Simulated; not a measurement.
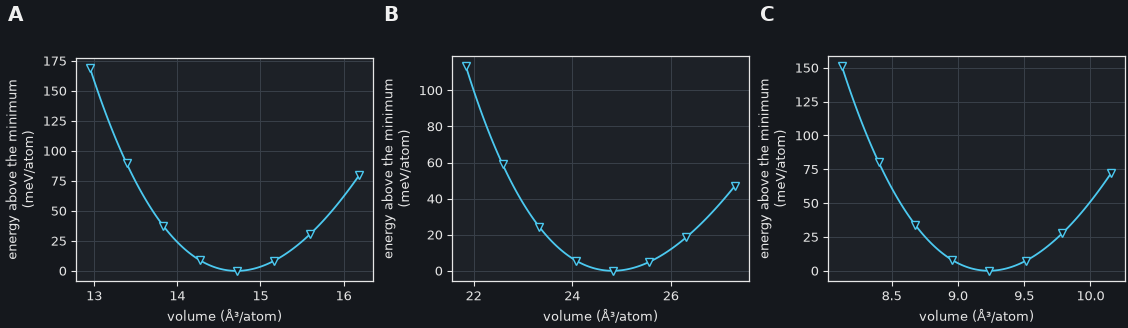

Each panel shows the energy above the minimum against volume for one of these solids: Hg₄Pt, Im-3m (No. 229); NbB₂, P6/mmm (No. 191); TiRh, P4/mmm (No. 123).

Calculation: third-order Birch-Murnaghan fit to density functional energies at scaled volumes of the given relaxed cell, shape and atoms relaxed at each volume (as far as symmetry leaves them free); energies count from the fitted minimum; plane waves with PAW datasets, Γ-centred k mesh. Level: r2SCAN, no spin polarisation.

Question: Match the panels to the solids.

Answer: A is TiRh (energy above the minimum from 0.0 meV/atom to 169.1 meV/atom, V0 14.71 Å³/atom, B0 205 GPa); B is Hg₄Pt (energy above the minimum from 0.0 meV/atom to 113.3 meV/atom, V0 24.82 Å³/atom, B0 75.8 GPa); C is NbB₂ (energy above the minimum from 0.0 meV/atom to 151.1 meV/atom, V0 9.233 Å³/atom, B0 294 GPa).

Cost: 24 of the runs behind this (inputs of 2 to 5 atoms) needed 22 s to 2.1 min of wall time each (median 36 s), on one thread of Arm Neoverse V1 or Arm Neoverse V2. The hosts were shared, so the times are rough. The program was a development build.
